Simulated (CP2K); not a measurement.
# HfPbO₃: 6 runs along one coordinate

System: HfPbO₃ (Pm-3m, 5 atoms in the cell).
Method: Kohn-Sham DFT of a periodic cell, PBEsol, GTH-PBE with UZH-TZVP basis, no spin polarisation (CP2K 2026.2).

The 6 runs differ only in the geometry, by an even scaling of the cell at fixed fractional positions. The structure derives from a Materials Project entry.

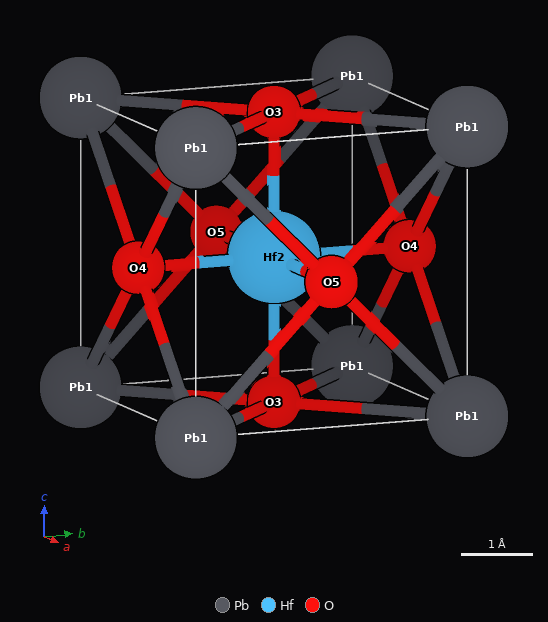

Figure 1. The structure of run 4 (ball-and-stick view of the cell of the calculation, seen slightly off an axis; atoms are numbered from 1 in the order of the input). An atom can appear more than once, as a periodic image.

### Input of run 4
```
&GLOBAL
  PROJECT hfpbo3_eos
  RUN_TYPE ENERGY_FORCE
  PRINT_LEVEL LOW
&END GLOBAL
&FORCE_EVAL
  METHOD QS
  STRESS_TENSOR ANALYTICAL
  &DFT
    BASIS_SET_FILE_NAME BASIS_MOLOPT_UZH
    POTENTIAL_FILE_NAME POTENTIAL_UZH
    WFN_RESTART_FILE_NAME previous-RESTART.kp
    &MGRID
      CUTOFF 600
      REL_CUTOFF 60
      NGRIDS 4
    &END MGRID
    &QS
      METHOD GPW
      EPS_DEFAULT 1.0E-9
    &END QS
    &KPOINTS
      SCHEME MONKHORST-PACK 7 7 7
      GAMMA_CENTERED T
      SYMMETRY T
      SYMMETRY_BACKEND SPGLIB
    &END KPOINTS
    &SCF
      SCF_GUESS RESTART
      EPS_SCF 1.0E-6
      MAX_SCF 100
      ADDED_MOS 19
      CHOLESKY OFF
      EPS_EIGVAL 1.0E-7
      &DIAGONALIZATION ON
        ALGORITHM STANDARD
      &END DIAGONALIZATION
      &MIXING ON
        METHOD BROYDEN_MIXING
        ALPHA 0.4
        BETA 1.5
        NBUFFER 8
      &END MIXING
      &SMEAR ON
        METHOD FERMI_DIRAC
        ELECTRONIC_TEMPERATURE 580.23
      &END SMEAR
    &END SCF
    &XC
      &XC_FUNCTIONAL
        &GGA_X_PBE_SOL
        &END GGA_X_PBE_SOL
        &GGA_C_PBE_SOL
        &END GGA_C_PBE_SOL
      &END XC_FUNCTIONAL
    &END XC
    &PRINT
      &KPOINTS ON
      &END KPOINTS
      &MULLIKEN ON
      &END MULLIKEN
      &MO ON
        ENERGIES T
        OCCUPATION_NUMBERS T
        &EACH
          QS_SCF 0
        &END EACH
        ADD_LAST NUMERIC
      &END MO
    &END PRINT
  &END DFT
  &SUBSYS
    &CELL
      A 4.1830015437 0.0000000000 0.0000000000
      B 0.0000000000 4.1830015437 0.0000000000
      C 0.0000000000 0.0000000000 4.1830015437
      PERIODIC XYZ
    &END CELL
    &COORD
      SCALED
      Pb  0.0000000000 0.0000000000 0.0000000000
      Hf  0.5000000000 0.5000000000 0.5000000000
      O   0.5000000000 0.5000000000 0.0000000000
      O   0.5000000000 0.0000000000 0.5000000000
      O   0.0000000000 0.5000000000 0.5000000000
    &END COORD
    &KIND Pb
      BASIS_SET TZVP-MOLOPT-PBE-GTH-q4
      POTENTIAL GTH-PBE-q4
    &END KIND
    &KIND Hf
      BASIS_SET TZVP-MOLOPT-PBE-GTH-q12
      POTENTIAL GTH-PBE-q12
    &END KIND
    &KIND O
      BASIS_SET TZVP-MOLOPT-PBE-GTH-q6
      POTENTIAL GTH-PBE-q6
    &END KIND
    &PRINT
      &ATOMIC_COORDINATES ON
      &END ATOMIC_COORDINATES
      &CELL ON
      &END CELL
    &END PRINT
  &END SUBSYS
  &PRINT
    &FORCES ON
    &END FORCES
    &STRESS_TENSOR ON
    &END STRESS_TENSOR
  &END PRINT
&END FORCE_EVAL
```

Command:
```bash
OMP_NUM_THREADS=1 mpirun -n 2 cp2k.psmp -i hfpbo3_eos.inp -o hfpbo3_eos.out
```

Run 3 differs from it as follows:
```diff
-      A 4.1830015437 0.0000000000 0.0000000000
-      B 0.0000000000 4.1830015437 0.0000000000
-      C 0.0000000000 0.0000000000 4.1830015437
+      A 4.1275910254 0.0000000000 0.0000000000
+      B 0.0000000000 4.1275910254 0.0000000000
+      C 0.0000000000 0.0000000000 4.1275910254
```

### Results, with one run withheld

| run | volume per atom (Å³) | free energy per atom, from the lowest run given (meV) | pressure (GPa) | gap on the mesh (eV) |
| --- | --- | --- | --- | --- |
| 1 | 13.490 | 6.18 | 5.69 | 2.82 |
| 2 | 13.777 | 0.00 | 1.65 | 2.80 |
| 3 | 14.064 | ? | ? | ? |
| 4 | 14.638 | 18.86 | −8.13 | 2.64 |
| 5 | 14.925 | 35.78 | −10.72 | 2.57 |
| 6 | 15.212 | 57.12 | −13.05 | 2.51 |

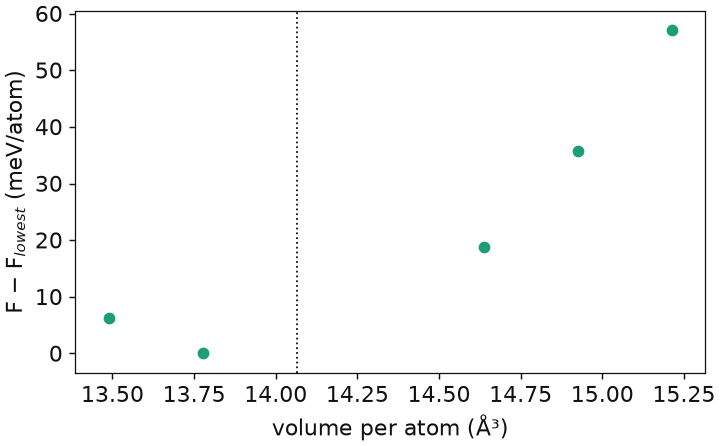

Figure 2. Free energy per atom of the runs given; the dotted line marks run 3.

What should run 3 give?

A cubic polynomial in V^(−2/3) (the Birch–Murnaghan form), fitted to the 5 runs given, misses them by at most 0.02 meV per atom. With x = V^(−2/3) − 0.16909 Å⁻², it reads F = 7.9779 − 4395.7 x + 5.6547e+05 x² − 3.3252e+05 x³ (meV per atom). At run 3 it gives 0.46 meV per atom, and the run itself gives 0.36. The slope of the fit gives a pressure −dF/dV of −1.99 GPa there, and the run prints −1.98 GPa. The fit has its minimum at 13.898 Å³ per atom, where V d²F/dV² gives 172 GPa: the bulk modulus at this level, since symmetry fixes the shape and the positions. The gap on the mesh goes, without turning, from 2.82 eV in run 1 to 2.51 eV in run 6; run 3 has 2.78 eV. These are gaps of this functional on this mesh, which can miss the band edges; they aren't the measured gap.

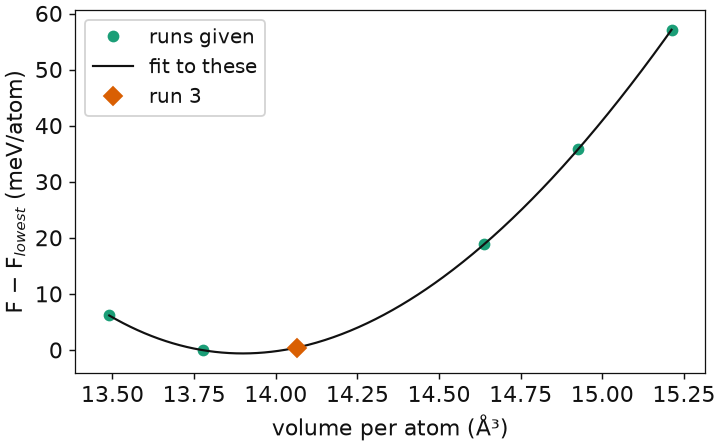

Figure 3. The fit and the withheld run.

### Some lines of the output (run 3)
```
[...]
 CELL| Volume [angstrom^3]:                                            70.321800
 CELL_REF| Volume [angstrom^3]:                                        70.321800
                        Smear method:                                FERMI_DIRAC
  Step     Update method      Time    Convergence         Total energy    Change
  Fermi energy:                                                 0.24981237810138
  Total energy:                                              -100.96843603925640
  Total energy (extrapolated to T->0):                       -100.96843603925639
 MO| E(Fermi):            0.249812 a.u.          6.797741 eV
```

Notes: Spin–orbit coupling is left out, which matters for Hf and Pb.

Cost: 6 timed runs behind this (PBEsol single point; inputs of 5 atoms) needed 28 to 53 s of wall time each (median 29 s), on 2 MPI ranks of Arm Neoverse V2. The hosts were shared with other jobs.
